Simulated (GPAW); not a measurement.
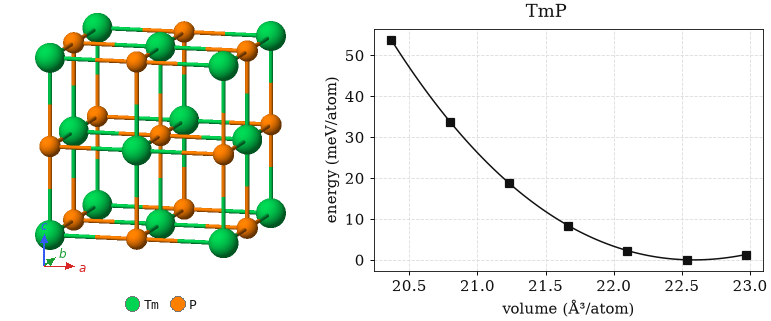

Plotted: energy against volume for TmP, space group Fm-3m (No. 225). The conventional cell is drawn beside the plot.

Starting cell:
```cif
data_structure
_symmetry_space_group_name_H-M 'P 1'
_symmetry_Int_Tables_number 1
_cell_length_a 3.9426
_cell_length_b 3.9426
_cell_length_c 3.9426
_cell_angle_alpha 60.000
_cell_angle_beta 60.000
_cell_angle_gamma 60.000
_cell_volume 43.33
loop_
_atom_site_label
_atom_site_type_symbol
_atom_site_fract_x
_atom_site_fract_y
_atom_site_fract_z
_atom_site_occupancy
Tm1 Tm 0.00000 0.00000 0.00000 1
P1 P 0.50000 0.50000 0.50000 1
```

How it was computed, with GPAW 26.7.0: PAW DFT in plane waves, on a grid or in atomic orbitals, collinear spins; energies at scaled volumes of the given cell, shape and fractions fixed, counted from the fit's minimum, third-order Birch-Murnaghan fit. Level: PBE, collinear spin.

k mesh 8×8×8; occupations Fermi–Dirac; smearing width 0.05 eV; potentials GPAW PAW data sets (gpaw data 1.2.1); wave cutoff 800 eV; program settings basis pw.

This calculation gives: equilibrium volume 22.59 Å³/atom and bulk modulus 66.9 GPa.

Now P is replaced by N on all its sites, which gives TmN in the same structure. The second calculation uses k mesh 10×10×10. What happens?

The equilibrium volume falls from 22.59 to 14.18 Å³/atom (−37 %) and the bulk modulus rises from 66.9 to 141.4 GPa (+111 %).

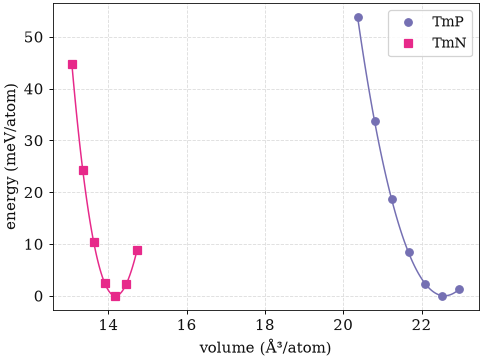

The two results together.

For both, limits of the calculation: compensation charges of f shells cut short; may lie on a higher state.

V0 and the bulk modulus come from third-order Birch–Murnaghan fits.

Cost: of two timed runs behind this (PBE equation of state; inputs of 2 atoms), the shorter needed 14 min of wall time and the longer 17 min, on one thread of Arm Neoverse V1 or Arm Neoverse V2. The hosts were shared with other jobs, which can slow a run.
